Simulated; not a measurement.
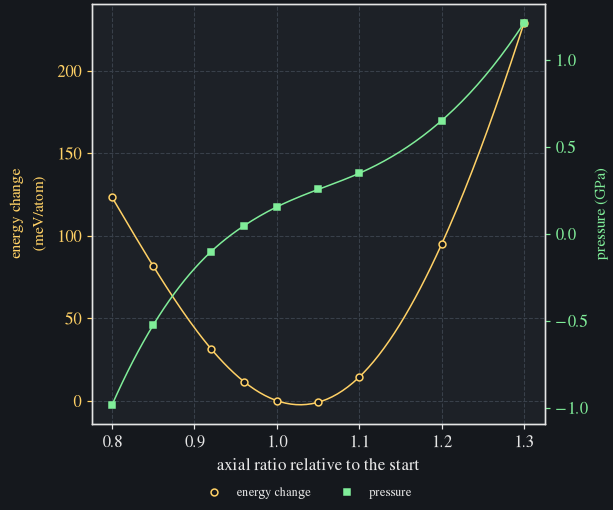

The plot gives the computed energy change and pressure against relative axial ratio for SnSe₂, space group P-3m1 (No. 164).

The given structure:
```
CELL_PARAMETERS angstrom
3.81100 0.00000 0.00000
-1.90550 3.30042 0.00000
0.00000 0.00000 6.13700
ATOMIC_POSITIONS crystal
Sn 0.00000 0.00000 0.00000
Se 0.33333 0.66667 0.25000
Se 0.66667 0.33333 0.75000
```

Calculation: deformation of a crystal at fixed volume, lengths along the axis scaled against those across it, fractional coordinates fixed, by plane-wave density functional theory with PAW datasets, free energies less that of the undisturbed cell, pressure positive in compression; scalar-relativistic. Level: PBEsol with D3(BJ), no spin polarisation.

wave cutoff 420 eV; k mesh 12×12×6; occupations Gaussian; smearing width 0.05 eV; k shift (0, 0, 0) (mesh steps); start as given; path axial; axis direction (0, 0, 1) (Cartesian unit vector).

Question: At which relative axial ratio is the energy change least?

Answer: The lowest computed point is at relative axial ratio 1.05 (−1 meV/atom), and no other minimum shows.

Question: What does the pressure do across the range?

Answer: It rises from −0.984 GPa at relative axial ratio 0.80 to 1.211 GPa at 1.30, and changes sign near 0.95.

Caveats: gap closes along the scan on a mesh chosen for the insulator; reference crystal is not relaxed; the atomic fractions, and in a volume scan the shape, are frozen while scaling, which makes layered, chain and framework solids too stiff.

The computed values:

```tsv
axial ratio relative to the start	energy change (meV/atom)	pressure (GPa)
0.80	123	-0.984
0.85	81	-0.525
0.92	32	-0.104
0.96	12	0.045
1.00	0	0.154
1.05	-1	0.254
1.10	14	0.347
1.20	95	0.650
1.30	229	1.211
```

Timing: 9 of the runs behind this (PBEsol+D3(BJ) single point; inputs of 3 atoms) needed 21 to 33 s of wall time each (median 24 s), on one thread of Intel Xeon at 2.5 GHz (Skylake/Cascade Lake). Launch command: `dft run input.yaml --threads 1 --pin off --max-ram 2560MiB --backend cpu --events-out ev --progress --plain --runs-dir out`. The hosts were shared with other jobs. The program was a development build.
